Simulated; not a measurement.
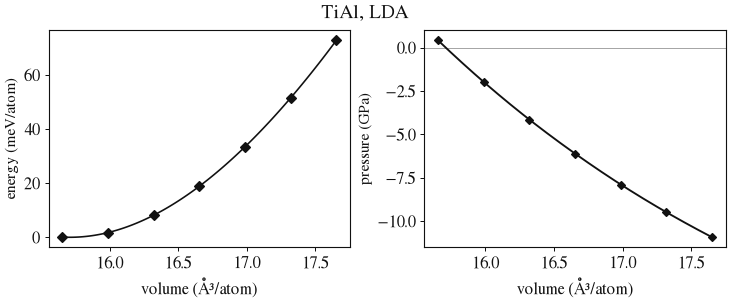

How it was computed, with an electronic-structure code: all-electron LAPW DFT, no spin polarisation; energies at scaled volumes of the given cell, shape and fractions fixed, counted from the fit's minimum, third-order Birch-Murnaghan fit. Level: LDA.

k mesh 11×11×6; occupations Fermi–Dirac; smearing width 0.05 eV; potentials all electron LAPW, scalar relativistic; program settings basis error eV/atom 0.001.

Cell as given: a = 2.867 Å, b = 2.867 Å, c = 4.678 Å, α = 90.00°, β = 90.00°, γ = 120.00°; 2 atoms.

**Figure.** Energy and pressure against volume for TiAl, space group P-6m2 (No. 187).

A third-order Birch–Murnaghan fit gives V0 = 15.71 Å³/atom, B0 = 117 GPa and B′ = 3.8. The energy rises from 0.07 meV/atom at volume 15.65 Å³/atom to 72.76 meV/atom at 17.65 Å³/atom. The pressure falls from 0.42 GPa at volume 15.65 Å³/atom to −10.93 GPa at 17.65 Å³/atom, and changes sign near 15.71 Å³/atom.

Note: the fit and the printed pressures may not fully agree, or the minimum may lie near the end of the range; the atomic fractions, and in a volume scan the shape, are frozen while scaling, which makes layered, chain and framework solids too stiff.

Time and hardware: a run of the LDA equation of state behind this (2 atoms in its input) took 1.8 min of wall time on one thread of Intel Xeon at 2.7 GHz. The host was shared, and the program was a development build.
